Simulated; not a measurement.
# Fermi surface of IrOs in space group P-6m2

```cif
data_structure
_symmetry_space_group_name_H-M 'P 1'
_symmetry_Int_Tables_number 1
_cell_length_a 2.7436
_cell_length_b 2.7436
_cell_length_c 4.3609
_cell_angle_alpha 90.000
_cell_angle_beta 90.000
_cell_angle_gamma 120.000
_cell_volume 28.43
loop_
_atom_site_label
_atom_site_type_symbol
_atom_site_fract_x
_atom_site_fract_y
_atom_site_fract_z
_atom_site_occupancy
Os1 Os 0.00000 0.00000 0.00000 1
Ir1 Ir 0.33333 0.66667 0.50000 1
```

Computed with an electronic-structure code, DFT r2SCAN, scalar-relativistic, plane waves, PAW; levels and slopes on a dense k mesh at the converged density. No spin polarisation. k mesh for the levels: 30×30×16. Cell and positions as given, without relaxation (residual pressure −3 GPa). The cell comes from a database of computed structures, not from a measurement.

## 1. The sheets

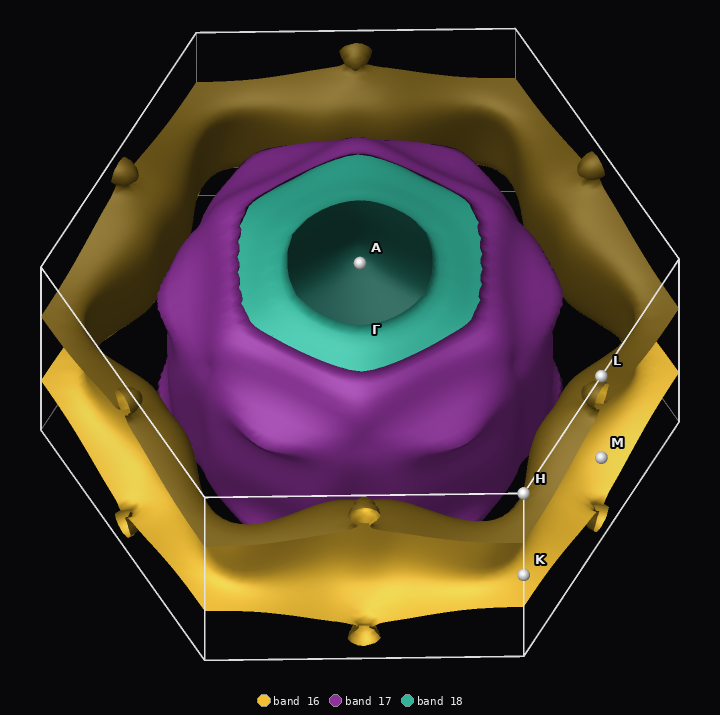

The figure shows the computed Fermi surface of this crystal. Each colour is one band. The brighter face of a sheet looks towards empty states.

> What does each sheet look like, and where are the electron and hole pockets?

Three bands cross the Fermi level; this is a three-dimensional metal.

Band 16: an open sheet between a filled part that runs through the repeated zones in all directions and an empty one that does so in two.
Band 17: one open electron tube parallel to Γ–A.
Band 18: one open electron tube parallel to Γ–A.

## 2. Cuts and bands

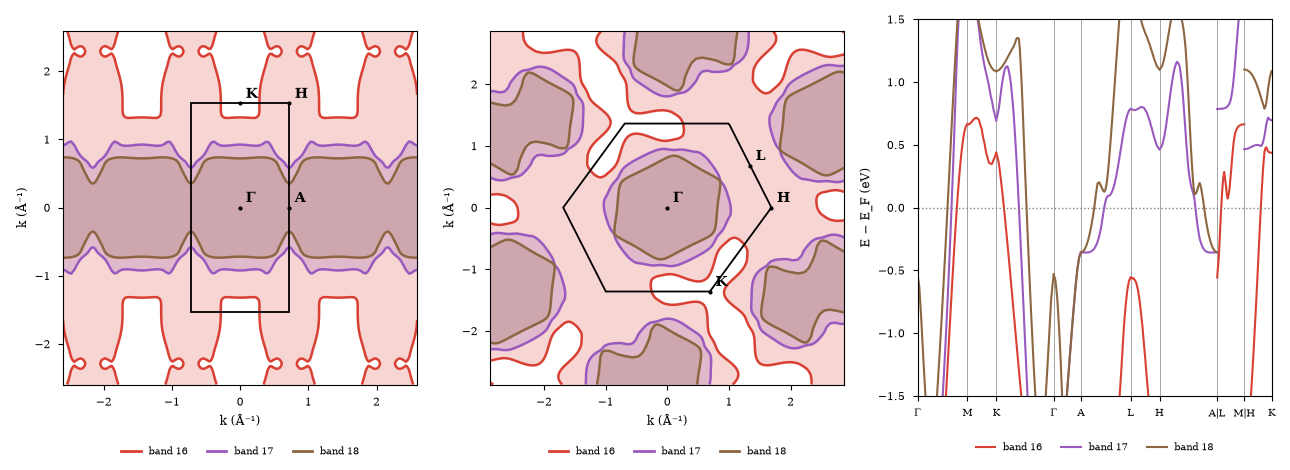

This crystal: cuts through the Fermi surface in the plane through Γ, A and K and the plane through Γ, H and L, filled states shaded, and the bands that cross the Fermi level.

> Give each band's level at the labelled points, in eV from the Fermi level.

| band | Γ | A | K | H | M | L |
| --- | --- | --- | --- | --- | --- | --- |
| band 16 | below | below | +0.44 | below | +0.66 | −0.56 |
| band 17 | below | −0.36 | +0.69 | +0.46 | above | +0.79 |
| band 18 | −0.53 | −0.36 | +1.09 | +1.10 | above | above |

Negative values are filled states; "above" and "below" lie outside the plotted window.

## 3. Speeds

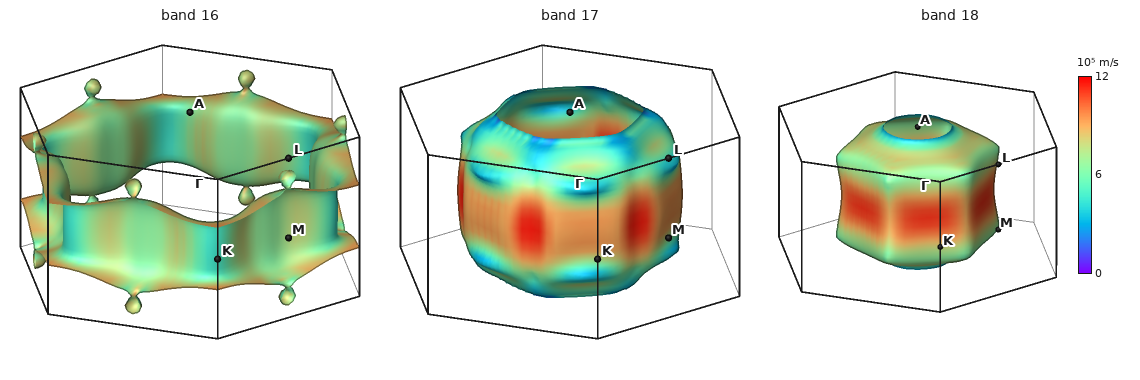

Fermi surface of this crystal, coloured by the Fermi speed.

> Give the range and mean of the Fermi speed for each band.

Band 16: 4.9 to 8.7 × 10⁵ m/s over most of the sheet, 6.9 × 10⁵ m/s on average over states. Band 17: 3.3 to 11 × 10⁵ m/s over most of the sheet, 6.0 × 10⁵ m/s on average over states. Band 18: 5.5 to 11 × 10⁵ m/s over most of the sheet, 7.6 × 10⁵ m/s on average over states.

## 4. Weight on the atoms

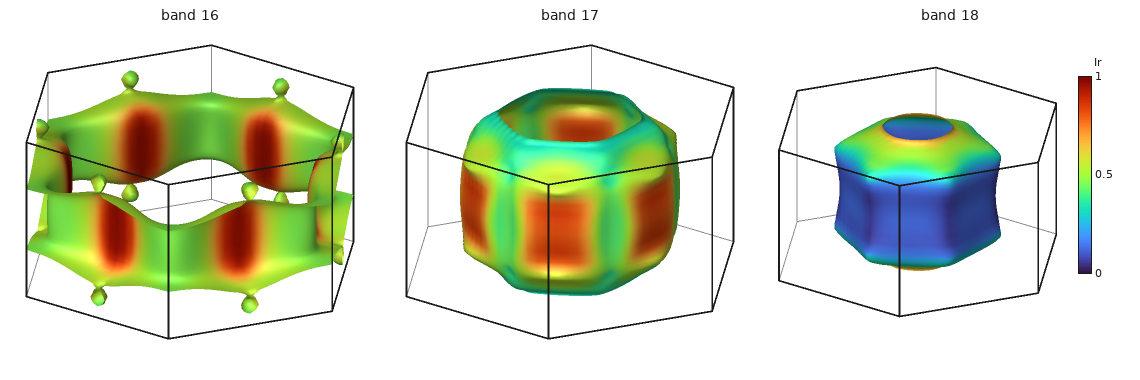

Fermi surface of this crystal, coloured by the weight of the states on Ir (Voronoi cells).

> On which elements do the states at the Fermi level lie?

Band 16: Ir (59 %) and Os (41 %). Band 17: Ir (52 %) and Os (48 %). Band 18: Os (70 %) and Ir (30 %).

Spin-orbit coupling is left out; with Os and Ir it can split, shift or remove sheets. Necks and pockets thinner than about two mesh steps aren't resolved, so separate pockets may in truth be joined.

Time for the whole run: 110 s on 1 thread of Arm Neoverse V1, with other jobs on the host, peak memory 0.62 GiB.
